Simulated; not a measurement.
# Run report: Al$_{16}$P$_{16}$O (charge −1), single-point calculation (part 2 of 2)

Continued. System: Al$_{16}$P$_{16}$O (defect cell, 33 atoms in the cell, total charge −1). Method: DFT, PBE, plane waves, PAW, spin-polarised; cutoff 420 eV, 2×2×2 k-mesh, Methfessel–Paxton smearing of 0.05 eV, collinear spins. The structure derives from a Materials Project entry.

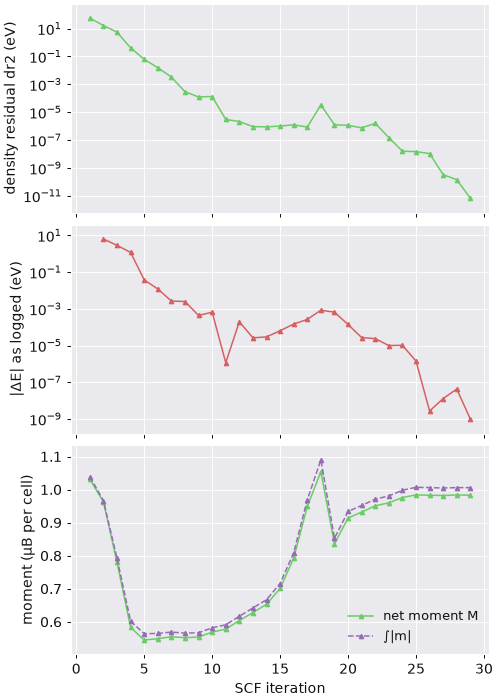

*Convergence of the self-consistent field: density residual dr2, size of the energy change and magnetic moment against the SCF iteration.*

The residual falls unevenly and jumps up by a factor of two or more 2 times on the way down. The net moment starts and ends at 1.0 μB per cell.

```
this state was not tested for a lower state beside it, because cold or Methfessel-Paxton smearing, or corrected tetrahedra, fill the levels in a way that the test cannot read (fill_not_monotonic; see scf.lower_state_search)
SCF converged after 29 iterations
Magnetization: 0.9834 μB (67.9917 up, 67.0083 down)
Absolute magnetization: 1.0071 μB (∫|ρ↑−ρ↓|, with the PAW one-centre terms)
Spin contamination: 0.0007 ħ² per cell (⟨S²⟩ above its minimum at these occupations)
Per-site moments (μB) at R_I (Å): [(0.0018374296207420142, 0.9767579555305738), (0.0018374296207420268, 0.9767579555305739), (0.001837429620742058, 0.9767579555305743), (0.0018374296207420693, 0.9767579555305743), (0.0018374296207420574, 0.9767579555305743), (0.0018374296207420604, 0.9767579555305747), (0.0018374296207420392, 0.9767579555305743), (0.0018374296207420572, 0.9767579555305743), (0.0029199149946669526, 0.8087016905445098), (0.002919914994666947, 0.8087016905445092), (0.002919914994666948, 0.8087016905445092), (0.00183742962074206, 0.9767579555305738), (0.0018374296207420444, 0.9767579555305743), (0.0018374296207421153, 0.9767579555305747), (0.002919914994666992, 0.8087016905445092), (0.0018374296207420951, 0.9767579555305741), (0.007105606976203025, 0.9779752460741231), (0.007105606976203031, 0.9779752460741231), (0.03879702585424266, 0.9767579555305743), (0.05231256090948558, 0.9849051682014606), (0.038797025854242634, 0.9767579555305743), (0.03879702585424262, 0.9767579555305738), (0.05231256090948557, 0.9849051682014609), (0.007105606976203032, 0.9779752460741231), (0.03879702585424268, 0.9767579555305743), (0.03879702585424262, 0.9767579555305738), (0.038797025854242564, 0.9767579555305739), (0.05231256090948568, 0.9849051682014609), (0.007105606976203044, 0.9779752460741231), (0.007105606976203027, 0.9779752460741231), (0.05231256090948561, 0.9849051682014609), (0.007105606976203024, 0.9779752460741231), (0.007662661423014587, 0.8087016905445092)]
Free energy (F): -21271.091652 eV
Harris-Foulkes:  -21271.091652 eV  (|F-HF|=1.82e-11)
Internal energy: -21271.089979 eV  (E = F + TS)
E sigma→0 (E₀):  -21271.091234 eV
Entropy (-TS):   -0.001674 eV (-0.051 meV/atom)
Fermi energy:    4.759153 eV
--- Per-component energies (eV) ---
  E_band       = 46.442232
  E_kinetic    = 1684.392150
  E_local      = -2019.109617  (includes V_loc(G=0)·N_el)
  E_nonlocal   = 761.166642
  E_hartree    = 690.271565
  E_xc         = -1704.364901
  E_vxc        = -1543.048966  (∫ρ·V_xc dr)
  E_paw        = -16748.467972  (= ΣΔE_a)
  E_vpaw       = -217.503608  (= ΣTr[D̂ρ^β])
  E_aug_tail   = 0.002500  (compensation charges beyond the density's cutoff)
  E_ewald      = -3934.980346
  E_smearing   = -0.001674  (= −TS)
  E_closure    = 0.000000  (closes the sum)
  E_deformation_potential = -11.948313  (in the stress; not in F)
  Σ components = -21271.091652   (vs F -21271.091652, Δ=0.00e0)
--- Forces (eV/Å), atoms counted from 1 ---
  atom   1  Al    -0.00713768     0.01222760    -0.00713768
  atom   2  Al    -0.00713768    -0.00713768     0.01222760
  atom   3  Al    -0.00713768     0.00713768    -0.01222760
  atom   4  Al     0.00713768    -0.01222760    -0.00713768
  atom   5  Al    -0.00713768    -0.01222760     0.00713768
  atom   6  Al     0.01222760     0.00713768     0.00713768
  atom   7  Al     0.00713768    -0.00713768    -0.01222760
  atom   8  Al    -0.01222760     0.00713768    -0.00713768
  atom   9  Al    -0.00912223    -0.00912223    -0.00912223
  atom  10  Al     0.00912223     0.00912223    -0.00912223
  atom  11  Al     0.00912223    -0.00912223     0.00912223
  atom  12  Al     0.01222760    -0.00713768    -0.00713768
  atom  13  Al    -0.01222760    -0.00713768     0.00713768
  atom  14  Al     0.00713768     0.01222760     0.00713768
  atom  15  Al    -0.00912223     0.00912223     0.00912223
  atom  16  Al     0.00713768     0.00713768     0.01222760
  atom  17  P      0.00000000     0.00000000     0.00000000
  atom  18  P      0.00000000     0.00000000     0.00000000
  atom  19  P      0.00000000     0.00000000    -0.00737826
  atom  20  P      0.00377342     0.00377342    -0.00377342
  atom  21  P      0.00000000    -0.00737826     0.00000000
  atom  22  P      0.00737826    -0.00000000    -0.00000000
  atom  23  P      0.00377342    -0.00377342     0.00377342
  atom  24  P      0.00000000     0.00000000     0.00000000
  atom  25  P     -0.00737826    -0.00000000     0.00000000
  atom  26  P      0.00000000     0.00737826     0.00000000
  atom  27  P     -0.00000000     0.00000000     0.00737826
  atom  28  P     -0.00377342    -0.00377342    -0.00377342
  atom  29  P      0.00000000     0.00000000     0.00000000
  atom  30  P      0.00000000     0.00000000    -0.00000000
  atom  31  P     -0.00377342     0.00377342     0.00377342
  atom  32  P      0.00000000    -0.00000000    -0.00000000
  atom  33  O      0.00000000    -0.00000000     0.00000000
  max |Σ_I F_I| component: 1.52e-17 eV/Å
--- Band table (eV) ---
  k-point 0 ↑: bands = ["-13.8671", "-5.8897", "-5.8897", "-5.8897", "-5.5278", "-4.7078", "-4.7078", "-4.7078", "-4.6883", "-4.6883", "-4.6883", "-4.6789", "-4.6789", "-4.4786", "-4.4786", "-4.4786", "-4.3742", "-0.9369", "-0.9369", "-0.9369", "-0.0014", "-0.0014", "0.0136", "0.0136", "0.0136", "0.1906", "0.1906", "0.1906", "0.3495", "1.0374", "1.0374", "1.0374", "1.8869", "1.8869", "1.8869", "1.9154", "2.0876", "2.0876", "2.3241", "2.3241", "2.3241", "2.3468", "2.3468", "2.3468", "2.7383", "2.7383", "2.7383", "2.9707", "3.1796", "3.1796", "3.2448", "3.3684", "3.3684", "3.3684", "3.5692", "3.5692", "3.5692", "4.1260", "4.1260", "4.1260", "4.3489", "4.3489", "4.5143", "4.5143", "4.5143", "4.7200", "4.7200", "4.7200", "7.6039", "7.6039", "7.6039", "7.6923", "7.6923", "7.6923", "7.8520", "7.8520", "7.8520", "7.9378", "7.9378", "8.0995", "8.2290", "8.2290", "8.2290", "8.8994", "9.8024", "9.8024", "9.8024", "9.9392", "9.9392", "9.9392", "10.0281", "10.0281", "10.1079", "10.1079", "10.1079", "10.2489", "10.2489", "10.3009", "10.3009", "10.3009", "10.4966", "10.4966"]
  k-point 1 ↑: bands = ["-13.8671", "-6.2114", "-5.5516", "-5.4148", "-5.4148", "-5.3428", "-5.0258", "-5.0258", "-4.9239", "-4.7425", "-4.7188", "-4.5071", "-4.4712", "-4.3770", "-4.3770", "-4.2434", "-4.1251", "-1.0093", "-1.0093", "-0.9207", "-0.0901", "-0.0901", "-0.0836", "-0.0007", "-0.0007", "0.0839", "0.1961", "0.3754", "0.8075", "0.8075", "1.3085", "1.3849", "1.5250", "1.5250", "1.6576", "1.6903", "1.9365", "1.9488", "1.9488", "2.4608", "2.5126", "2.5126", "2.5571", "3.0161", "3.0385", "3.0385", "3.0668", "3.0803", "3.1296", "3.1296", "3.1478", "3.3064", "3.3064", "3.5345", "3.5359", "3.5359", "3.7996", "3.8991", "4.0128", "4.0948", "4.0948", "4.1184", "4.1720", "4.2357", "4.4532", "4.4532", "4.6386", "4.6386", "7.0348", "7.6501", "7.6839", "7.9434", "8.2201", "8.2201", "8.3348", "8.3725", "8.5716", "8.5716", "8.6560", "8.6697", "8.6839", "8.6839", "8.7696", "8.9205", "8.9205", "8.9530", "9.1596", "9.4370", "9.5146", "9.5146", "9.6559", "9.6795", "9.6795", "9.8066", "9.9797", "10.0888", "10.0888", "10.1288", "10.1687", "10.2230", "10.2230", "10.2401"]
  k-point 0 ↓: bands = ["-13.8547", "-5.8598", "-5.8598", "-5.8598", "-5.4698", "-4.6777", "-4.6777", "-4.6777", "-4.6643", "-4.6643", "-4.6643", "-4.6213", "-4.6213", "-4.4139", "-4.4139", "-4.4139", "-4.3046", "-0.9150", "-0.9150", "-0.9150", "0.0123", "0.0123", "0.0313", "0.0313", "0.0313", "0.2249", "0.2249", "0.2249", "0.3790", "1.0750", "1.0750", "1.0750", "1.9153", "1.9153", "1.9153", "1.9555", "2.1075", "2.1075", "2.3549", "2.3549", "2.3549", "2.3785", "2.3785", "2.3785", "2.7695", "2.7695", "2.7695", "3.0690", "3.2078", "3.2078", "3.2522", "3.3972", "3.3972", "3.3972", "3.6110", "3.6110", "3.6110", "4.1797", "4.1797", "4.1797", "4.3736", "4.3736", "4.5478", "4.5478", "4.5478", "4.8110", "4.8110", "4.8110", "7.6219", "7.6219", "7.6219", "7.7039", "7.7039", "7.7039", "7.8698", "7.8698", "7.8698", "7.9571", "7.9571", "8.1159", "8.2483", "8.2483", "8.2483", "8.9173", "9.8332", "9.8332", "9.8332", "9.9540", "9.9540", "9.9540", "10.0447", "10.0447", "10.1313", "10.1313", "10.1313", "10.2635", "10.2635", "10.3259", "10.3259", "10.3259", "10.5221", "10.5221"]
  k-point 1 ↓: bands = ["-13.8547", "-6.1803", "-5.5309", "-5.3720", "-5.3720", "-5.3007", "-4.9918", "-4.9918", "-4.8795", "-4.7016", "-4.6537", "-4.4873", "-4.4235", "-4.3165", "-4.3165", "-4.2043", "-4.0603", "-0.9877", "-0.9877", "-0.8985", "-0.0729", "-0.0729", "-0.0614", "0.0252", "0.0252", "0.1014", "0.2167", "0.4049", "0.8437", "0.8437", "1.3622", "1.4067", "1.5574", "1.5574", "1.6809", "1.7397", "1.9656", "1.9764", "1.9764", "2.4860", "2.5396", "2.5396", "2.5895", "3.0424", "3.0662", "3.0662", "3.0957", "3.1121", "3.1608", "3.1608", "3.1756", "3.3407", "3.3407", "3.5728", "3.5728", "3.6292", "3.8244", "3.9289", "4.0346", "4.1332", "4.1332", "4.1961", "4.2223", "4.2761", "4.4891", "4.4891", "4.7357", "4.7357", "7.0491", "7.6654", "7.7030", "7.9632", "8.2452", "8.2452", "8.3553", "8.3941", "8.5906", "8.5906", "8.6748", "8.6858", "8.7023", "8.7023", "8.7867", "8.9392", "8.9392", "8.9691", "9.1845", "9.4640", "9.5347", "9.5347", "9.6730", "9.7004", "9.7004", "9.8313", "10.0048", "10.1123", "10.1123", "10.1504", "10.1805", "10.2364", "10.2364", "10.2655"]
```

## Key numbers

| quantity | value |
| --- | --- |
| outcome | converged |
| electrons treated | 135 |
| free energy | −21271.0917 eV |
| Fermi energy | 4.759 eV |
| gap on the k-point mesh | none (metallic) |
| net moment of the cell | 0.98 μB |
| integrated absolute moment | 1.01 μB |
| largest force (length of the vector) | 0.016 eV/Å |
| hardware | 4 threads of Arm Neoverse V1, 24 GiB of memory available, shared host |
| wall time | 38 s (CPU time 2.4 min) |
| peak memory | 1.5 GiB |

Settings chosen away from the usual ones: scf.lower_state_search set to standard; scf.occupations.method set to methfessel_paxton (from gaussian); scf.occupations.width set to 0.05 (from 0.01). The program warns: the state was not tested for a lower one.
